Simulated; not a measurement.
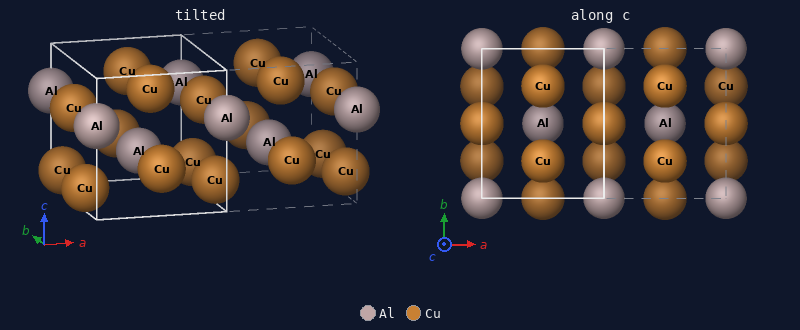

Drawn in the spheres-only manner and seen slightly off an axis and along the c axis. Solid lines give the conventional unit cell, repeated here 2×1×1 times. Cell: a = 4.188 Å, b = 5.130 Å, c = 4.485 Å, α = 90.00°, β = 90.00°, γ = 90.00°.

Explain the picture.

The material is AlCu$_{3}$. The structure has Pmmn (No. 59) symmetry and a primitive orthorhombic lattice. One cell contains 2 Al, 6 Cu, 8 atoms in all. Al is coordinated by twelve Cu in an anticuboctahedral arrangement at about 2.6 Å. Cu bonds to eight Cu and four Al in an anticuboctahedral arrangement (about 2.6 Å to Cu, 2.6 Å to Al).

The model was built from a structure listed in the Materials Project. The cell was then strained or its atoms displaced on purpose. The atoms were relaxed in a fixed cell with the program, DFT r2SCAN, scalar-relativistic, plane waves, PAW.

The r2SCAN relaxation behind this (8 atoms in its input) needed 5.1 min of wall time on 2 threads of AMD EPYC 9R45 (Zen 5), with a peak memory of 1.9 GiB. The host was shared with other jobs. The program was a development build.
